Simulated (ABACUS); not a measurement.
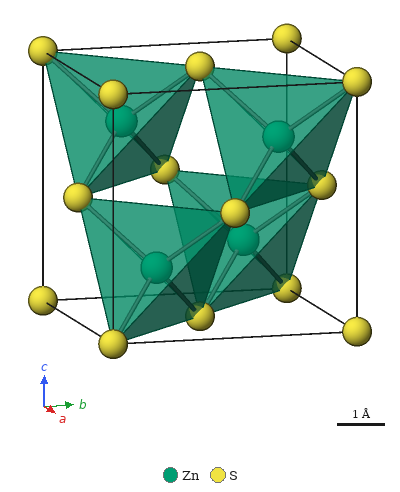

Fig. 1: The structure (polyhedral view of the cell 4 times as large as that of the calculation, set on its symmetry axes, seen slightly off an axis; polyhedra are completed across the faces of the cell).

**Electronic-structure run, with input and output: ZnS**

System: ZnS (F-43m, 2 atoms in the cell).
Method: Kohn-Sham DFT of a periodic cell, PBE, GBRV ultrasoft 1.5 PBE, no spin polarisation (ABACUS 3.10.1).

The structure derives from an entry of the Crystallography Open Database. It belongs to a series of runs on one base structure; here: bands on the converged density.

Output:
```
ABACUS v3.10.1

               Atomic-orbital Based Ab-initio Computation at UStc

 ------------------------------------------------------------------------------------

 READING GENERAL INFORMATION
                           global_out_dir = OUT.ZnS/
                           global_in_card = INPUT
                               pseudo_dir = ./
                              orbital_dir =
                                    DSIZE = 4
                                    GSIZE = 1

 READING UNITCELL INFORMATION
                                    ntype = 2
                  lattice constant (Bohr) = 1.88973
              lattice constant (Angstrom) = 1

 READING ATOM TYPE 1
                               atom label = Zn
                      L=0, number of zeta = 1
                      L=1, number of zeta = 1
                      L=2, number of zeta = 1
             number of atom for this type = 1

 READING ATOM TYPE 2
                               atom label = S
                      L=0, number of zeta = 1
                      L=1, number of zeta = 1
                      L=2, number of zeta = 1
             number of atom for this type = 1

                        TOTAL ATOM NUMBER = 2
DIRECT COORDINATES
    atom                   x                   y                   z     mag                  vx                  vy                  vz
taud_Zn1            0.2500000000        0.2500000000        0.2500000000  0.0000        0.0000000000        0.0000000000        0.0000000000
taud_S1            0.0000000000        0.0000000000        0.0000000000  0.0000        0.0000000000        0.0000000000        0.0000000000

                          Volume (Bohr^3) = 266.246
                             Volume (A^3) = 39.4535

 Lattice vectors: (Cartesian coordinate: in unit of a_0)
               -2.702                  +0              +2.702
                   +0              +2.702              +2.702
               -2.702              +2.702                  +0
 Reciprocal vectors: (Cartesian coordinate: in unit of 2 pi/a_0)
            -0.185048           -0.185048           +0.185048
            +0.185048           +0.185048           +0.185048
            -0.185048           +0.185048           -0.185048
 The esolver type has been set to : ksdft_pw

                PAO radial cut off (Bohr) = 10

 Read in pseudopotential file is zn_pbe_v1.uspp.F.UPF
                     pseudopotential type = US
          exchange-correlation functional = PBE
                 nonlocal core correction = 0
                        valence electrons = 20
                                     lmax = 2
                           number of zeta = 5
                     number of projectors = 6
                           L of projector = 0
                           L of projector = 0
                           L of projector = 1
                           L of projector = 1
                           L of projector = 2
                           L of projector = 2
                PAO radial cut off (Bohr) = 10

 Read in pseudopotential file is s_pbe_v1.4.uspp.F.UPF
                     pseudopotential type = US
          exchange-correlation functional = PBE
                 nonlocal core correction = 1
                        valence electrons = 6
                                     lmax = 2
                           number of zeta = 2
                     number of projectors = 6
                           L of projector = 0
                           L of projector = 0
                           L of projector = 1
                           L of projector = 1
                           L of projector = 2
                           L of projector = 2
     initial pseudo atomic orbital number = 17

 SETUP THE ELECTRONS NUMBER
            electron number of element Zn = 20
      total electron number of element Zn = 20
             electron number of element S = 6
       total electron number of element S = 6
            AUTOSET number of electrons:  = 26
                           occupied bands = 13
                                   NBANDS = 23
                                   NLOCAL = 18

%%%%%%%%%%%%%%%%%%%%%%%%%%%%%%%%%%%%%%%%%%%%%%%%%%%%%%%%%%%%%%%%%%%%%%%%%%%%%%%%%%%%%%%%%%%%%%%%%%%%%%%%%%
 Warning: the number of valence electrons in pseudopotential > 12 for Zn: [Ar] 3d10 4s2
 Pseudopotentials with additional electrons can yield (more) accurate outcomes, but may be less efficient.
 If you're confident that your chosen pseudopotential is appropriate, you can safely ignore this warning.
%%%%%%%%%%%%%%%%%%%%%%%%%%%%%%%%%%%%%%%%%%%%%%%%%%%%%%%%%%%%%%%%%%%%%%%%%%%%%%%%%%%%%%%%%%%%%%%%%%%%%%%%%%

 SETUP THE PLANE WAVE BASIS
 energy cutoff for charge/potential (unit:Ry) = 160
            fft grid for charge/potential = [ 30, 30, 30 ]
                        fft grid division = [ 1, 1, 1 ]
        big fft grid for charge/potential = [ 45, 45, 45 ]
                                     nbxx = 91125
                                     nrxx = 27000

 SETUP PLANE WAVES FOR CHARGE/POTENTIAL
                    number of plane waves = 9185
                         number of sticks = 583

 PARALLEL PW FOR CHARGE/POTENTIAL
     PROC   COLUMNS(POT)             PW
        1            583           9185
 --------------- sum -------------------
        1            583           9185
                            number of |g| = 143
                                  max |g| = 14.382
                                  min |g| = 0

 energy cutoff for dense charge/potential (unit:Ry) = 320
      fft grid for dense charge/potential = [ 45, 45, 45 ]
                                     nrxx = 91125

 SETUP PLANE WAVES FOR dense CHARGE/POTENTIAL
                    number of plane waves = 25821
                         number of sticks = 1159

 PARALLEL PW FOR dense CHARGE/POTENTIAL
     PROC   COLUMNS(POT)             PW
        1           1159          25821
 --------------- sum -------------------
        1           1159          25821
                            number of |g| = 285
                                  max |g| = 28.9009
                                  min |g| = 0

----------- Double Check Mixing Parameters Begin ------------
mixing_type: broyden
mixing_beta: 0.7
mixing_gg0: 1
mixing_gg0_min: 0.1
mixing_ndim: 8
----------- Double Check Mixing Parameters End ------------

 SETUP K-POINTS
                                    nspin = 1
                                   nkstot = 102
K-POINTS DIRECT COORDINATES
 KPOINTS    DIRECT_X    DIRECT_Y    DIRECT_Z  WEIGHT
       1  0.00000000  0.00000000  0.00000000  1.0000
       2  0.05000000  0.00000000  0.05000000  1.0000
       3  0.10000000  0.00000000  0.10000000  1.0000
       4  0.15000000  0.00000000  0.15000000  1.0000
       5  0.20000000  0.00000000  0.20000000  1.0000
       6  0.25000000  0.00000000  0.25000000  1.0000
       7  0.30000000  0.00000000  0.30000000  1.0000
       8  0.35000000  0.00000000  0.35000000  1.0000
       9  0.40000000  0.00000000  0.40000000  1.0000
      10  0.45000000  0.00000000  0.45000000  1.0000
      11  0.50000000  0.00000000  0.50000000  1.0000
      12  0.50000000  0.02500000  0.52500000  1.0000
      13  0.50000000  0.05000000  0.55000000  1.0000
      14  0.50000000  0.07500000  0.57500000  1.0000
      15  0.50000000  0.10000000  0.60000000  1.0000
      16  0.50000000  0.12500000  0.62500000  1.0000
      17  0.50000000  0.15000000  0.65000000  1.0000
      18  0.50000000  0.17500000  0.67500000  1.0000
      19  0.50000000  0.20000000  0.70000000  1.0000
      20  0.50000000  0.22500000  0.72500000  1.0000
      21  0.50000000  0.25000000  0.75000000  1.0000
      22  0.48750000  0.26250000  0.75000000  1.0000
      23  0.47500000  0.27500000  0.75000000  1.0000
      24  0.46250000  0.28750000  0.75000000  1.0000
      25  0.45000000  0.30000000  0.75000000  1.0000
      26  0.43750000  0.31250000  0.75000000  1.0000
      27  0.42500000  0.32500000  0.75000000  1.0000
      28  0.41250000  0.33750000  0.75000000  1.0000
      29  0.40000000  0.35000000  0.75000000  1.0000
      30  0.38750000  0.36250000  0.75000000  1.0000
[... 72 further k points ...]

           k-point number in this process = 26
       minimum distributed K point number = 25

[... K-POINTS CARTESIAN COORDINATES: 26 rows ...]

[... K-POINTS DIRECT COORDINATES: 26 rows ...]

 SETUP PLANE WAVES FOR WAVE FUNCTIONS
     energy cutoff for wavefunc (unit:Ry) = 40
              fft grid for wave functions = [ 30, 30, 30 ]
                    number of plane waves = 1471
                         number of sticks = 169

 PARALLEL PW FOR WAVE FUNCTIONS
     PROC   COLUMNS(POT)             PW
        1            169           1471
 --------------- sum -------------------
        1            169           1471

 SETUP NONLOCAL PSEUDOPOTENTIALS IN PLANE WAVE BASIS
 Zn non-local projectors:
 projector 1 L=0
 projector 2 L=0
 projector 3 L=1
 projector 4 L=1
 projector 5 L=2
 projector 6 L=2
 S non-local projectors:
 projector 1 L=0
 projector 2 L=0
 projector 3 L=1
 projector 4 L=1
 projector 5 L=2
 projector 6 L=2
      TOTAL NUMBER OF NONLOCAL PROJECTORS = 36

 Init Non-Local PseudoPotential table :
 Init Non-Local-Pseudopotential done.

                                     npwx = 1154

 Make real space PAO into reciprocal space.
       max mesh points in Pseudopotential = 763
     dq(describe PAO in reciprocal space) = 0.01
                                    max q = 763

 number of pseudo atomic orbitals for Zn is 5
WARNING: norm of atomic wavefunction # 4 of atomic type Zn is 0.999965, renormalized
WARNING: norm of atomic wavefunction # 5 of atomic type Zn is 0.990465, renormalized

 number of pseudo atomic orbitals for S is 2
WARNING: norm of atomic wavefunction # 2 of atomic type S is 0.999995, renormalized

 -------------------------------------------
 NONSELF-CONSISTENT
 -------------------------------------------
                                 init_chg = file
 try to read charge from file
 Read in the charge density: OUT.ZnS//ZnS-CHARGE-DENSITY.restart

 PW ALGORITHM --------------- ION=   1  ELEC=   1--------------------------------
 k(1/102) Iter steps (avg)=10 threshold=1e-07
 k(2/102) Iter steps (avg)=10 threshold=1e-07
 k(3/102) Iter steps (avg)=10 threshold=1e-07
 k(4/102) Iter steps (avg)=10 threshold=1e-07
 k(5/102) Iter steps (avg)=10 threshold=1e-07
 k(6/102) Iter steps (avg)=13 threshold=1e-07
 k(7/102) Iter steps (avg)=15 threshold=1e-07
 k(8/102) Iter steps (avg)=15 threshold=1e-07
 k(9/102) Iter steps (avg)=14 threshold=1e-07
 k(10/102) Iter steps (avg)=13 threshold=1e-07
 k(11/102) Iter steps (avg)=11 threshold=1e-07
 k(12/102) Iter steps (avg)=18 threshold=1e-07
 k(13/102) Iter steps (avg)=12 threshold=1e-07
 k(14/102) Iter steps (avg)=15 threshold=1e-07
 k(15/102) Iter steps (avg)=16 threshold=1e-07
 k(16/102) Iter steps (avg)=16 threshold=1e-07
 k(17/102) Iter steps (avg)=17 threshold=1e-07
 k(18/102) Iter steps (avg)=18 threshold=1e-07
 k(19/102) Iter steps (avg)=16 threshold=1e-07
 k(20/102) Iter steps (avg)=20 threshold=1e-07
 k(21/102) Iter steps (avg)=23 threshold=1e-07
 k(22/102) Iter steps (avg)=21 threshold=1e-07
 k(23/102) Iter steps (avg)=17 threshold=1e-07
 k(24/102) Iter steps (avg)=18 threshold=1e-07
 k(25/102) Iter steps (avg)=17 threshold=1e-07
 k(26/102) Iter steps (avg)=13 threshold=1e-07
[... levels at 26 k points of this process ...]

 Density error is 0.00000000000
                          Error Threshold = 1.00000000000e-07
----------------------------------------------------------
     Energy           Rydberg                 eV
----------------------------------------------------------
 E_KohnSham     -485.7910282626      -6609.5260216507
 E_KS(sigma->0) -485.7910282626      -6609.5260216506
 E_Harris       -485.7910282626      -6609.5260216507
 E_band         -47.6162610832       -647.8524681876
 E_one_elec     -454.7675418289      -6187.4298343260
 E_Hartree      234.2739879784       3187.4611296898
 E_xc           -50.7021616077       -689.8382987821
 E_Ewald        -214.5953128044      -2919.7190182322
 E_entropy(-TS) -0.0000000000        -0.0000000002
 E_descf        0.0000000000         0.0000000000
 E_exx          0.0000000000         0.0000000000
 E_Fermi        0.5785544287         7.8716368335
----------------------------------------------------------

 charge density convergence is achieved
 final etot is -6609.5260217 eV
 EFERMI = 7.8716368335 eV

 STATE ENERGY(eV) AND OCCUPATIONS    NSPIN == 1
 1/26 kpoint (Cartesian) = 0.0000 0.0000 0.0000 (1139 pws)
       1       -118.126      0.0196078
       2       -72.2954      0.0196078
       3       -72.2954      0.0196078
       4       -72.2954      0.0196078
       5       -6.39593      0.0196078
       6       0.416947      0.0196078
       7       0.416947      0.0196078
       8       0.416947      0.0196078
       9       0.918010      0.0196078
      10       0.918010      0.0196078
      11        6.75065      0.0196078
      12        6.75065      0.0196078
      13        6.75065      0.0196078
      14        8.85416    5.73227e-11
      15        13.1191    5.17167e-48
      16        13.1191    5.17167e-48
      17        13.1191    5.17167e-48
      18        18.3769        0.00000
      19        18.3769        0.00000
      20        18.6241        0.00000
      21        21.2969        0.00000
      22        21.2969        0.00000
      23        21.2969        0.00000

 2/26 kpoint (Cartesian) = -0.018505 0.0000 0.0000 (1151 pws)
       1       -118.126      0.0196078
       2       -72.2954      0.0196078
       3       -72.2954      0.0196078
       4       -72.2954      0.0196078
       5       -6.37032      0.0196078
       6       0.413378      0.0196078
       7       0.423295      0.0196078
       8       0.423295      0.0196078
       9       0.915125      0.0196078
      10       0.919857      0.0196078
      11        6.50655      0.0196078
      12        6.67829      0.0196078
      13        6.67829      0.0196078
      14        9.12198    2.70425e-13
      15        12.9828    7.90407e-47
      16        13.2258    6.11504e-49
      17        13.2258    6.11504e-49
      18        18.0007        0.00000
      19        18.4077        0.00000
      20        18.8538        0.00000
      21        21.3924        0.00000
      22        21.3924        0.00000
      23        21.4625        0.00000

 3/26 kpoint (Cartesian) = -0.037010 0.0000 0.0000 (1151 pws)
       1       -118.126      0.0196078
       2       -72.2954      0.0196078
       3       -72.2954      0.0196078
       4       -72.2954      0.0196078
       5       -6.29492      0.0196078
       6       0.403559      0.0196078
       7       0.442144      0.0196078
       8       0.442144      0.0196078
       9       0.907004      0.0196078
      10       0.925214      0.0196078
      11        5.98069      0.0196078
      12        6.47788      0.0196078
      13        6.47788      0.0196078
      14        9.70682    2.25011e-18
      15        12.6338    8.48544e-44
      16        13.5301    1.39093e-51
      17        13.5301    1.39093e-51
      18        17.1979    1.92972e-83
      19        18.4995        0.00000
      20        19.4849        0.00000
      21        21.6771        0.00000
      22        21.6771        0.00000
      23        21.7851        0.00000

 4/26 kpoint (Cartesian) = -0.055514 0.0000 0.0000 (1154 pws)
       1       -118.126      0.0196078
       2       -72.2954      0.0196078
       3       -72.2954      0.0196078
       4       -72.2954      0.0196078
       5       -6.17418      0.0196078
       6       0.390040      0.0196078
       7       0.472861      0.0196078
       8       0.472861      0.0196078
       9       0.895440      0.0196078
      10       0.933560      0.0196078
      11        5.37967      0.0196078
      12        6.18891      0.0196078
      13        6.18891      0.0196078
      14        10.3602    4.75358e-24
      15        12.1838    6.88319e-40
      16        13.9947    1.28253e-55
      17        13.9947    1.28253e-55
      18        16.3751    2.70437e-76
      19        18.6498        0.00000
      20        20.3925        0.00000
      21        22.1438        0.00000
      22        22.1438        0.00000
      23        22.1670        0.00000

 5/26 kpoint (Cartesian) = -0.074019 0.0000 0.0000 (1134 pws)
       1       -118.126      0.0196078
       2       -72.2954      0.0196078
       3       -72.2954      0.0196078
       4       -72.2954      0.0196078
       5       -6.01586      0.0196078
       6       0.376635      0.0196078
       7       0.514150      0.0196078
       8       0.514150      0.0196078
       9       0.883903      0.0196078
      10       0.944077      0.0196078
      11        4.77285      0.0196078
      12        5.85509      0.0196078
      13        5.85509      0.0196078
      14        10.9267    5.71149e-29
      15        11.7170    7.79441e-36
      16        14.5799    1.06012e-60
      17        14.5799    1.06012e-60
      18        15.7673    5.14815e-71
      19        18.8539        0.00000
      20        21.4576        0.00000
      21        22.6478        0.00000
      22        22.7734        0.00000
      23        22.7734        0.00000

 6/26 kpoint (Cartesian) = -0.092524 0.0000 0.0000 (1118 pws)
       1       -118.126      0.0196078
       2       -72.2954      0.0196078
       3       -72.2954      0.0196078
       4       -72.2954      0.0196078
       5       -5.83140      0.0196078
       6       0.367536      0.0196078
       7       0.563733      0.0196078
       8       0.563733      0.0196078
       9       0.878223      0.0196078
      10       0.955736      0.0196078
      11        4.18329      0.0196078
      12        5.51374      0.0196078
      13        5.51374      0.0196078
      14        11.2287    1.35887e-31
      15        11.3129    2.52216e-32
      16        15.2541    1.47693e-66
      17        15.2541    1.47693e-66
      18        15.5492    4.03578e-69
      19        19.1033        0.00000
      20        22.5185        0.00000
      21        23.3252        0.00000
      22        23.5014        0.00000
      23        23.5014        0.00000

[... levels at 20 further k points ...]

 --------------------------------------------
 !FINAL_ETOT_IS -6609.526021650661 eV
 --------------------------------------------

 Output bands in file: OUT.ZnS/BANDS_1.dat
```

The run was set up as follows.

Input:
```
INPUT_PARAMETERS
suffix              ZnS
calculation         nscf
basis_type          pw
pseudo_dir          ./
symmetry            -1
dft_functional      pbe
ecutwfc             40.0
pseudo_rcut         10
nspin               1
nbands              23
ks_solver           dav
smearing_method     fd
smearing_sigma      0.00367493
scf_thr             1e-08
scf_nmax            100
mixing_type         broyden
mixing_beta         0.7
ecutrho             320.0
init_chg            file
pw_diag_thr         1e-07
out_band            1
kpar                4
```

File STRU:
```
ATOMIC_SPECIES
Zn 65.3800 zn_pbe_v1.uspp.F.UPF
S 32.0600 s_pbe_v1.4.uspp.F.UPF

LATTICE_CONSTANT
1.8897261246

LATTICE_VECTORS
-2.7020000000 0.0000000000 2.7020000000
0.0000000000 2.7020000000 2.7020000000
-2.7020000000 2.7020000000 0.0000000000

ATOMIC_POSITIONS
Direct

Zn
0.0
1
0.2500000000 0.2500000000 0.2500000000 1 1 1

S
0.0
1
0.0000000000 0.0000000000 0.0000000000 1 1 1
```

File KPT:
```
K_POINTS
12
Line
0.00000000 0.00000000 0.00000000 10 // G
0.50000000 0.00000000 0.50000000 10 // X
0.50000000 0.25000000 0.75000000 10 // W
0.37500000 0.37500000 0.75000000 10 // K
0.00000000 0.00000000 0.00000000 10 // G
0.50000000 0.50000000 0.50000000 10 // L
0.62500000 0.25000000 0.62500000 10 // U
0.50000000 0.25000000 0.75000000 10 // W
0.50000000 0.50000000 0.50000000 10 // L
0.37500000 0.37500000 0.75000000 1 // K
0.62500000 0.25000000 0.62500000 10 // U
0.50000000 0.00000000 0.50000000 1 // X
```

Run as:
```bash
OMP_NUM_THREADS=1 mpirun -np 4 abacus > log
```

Key numbers:

| quantity | value |
| --- | --- |
| outcome | converged |
| space group (tolerance 0.01 Å) | F-43m (216) |
| electrons treated | 26 |
| Fermi energy of the self-consistent step | 7.883 eV |
| gap on the band path | 2.10 eV |
| hardware | 4 threads of Intel Xeon (Sapphire Rapids), 16 GiB of memory available, shared host |
| wall time | 7.8 s (CPU time 30 s) |
| peak memory | 0.6 GiB |
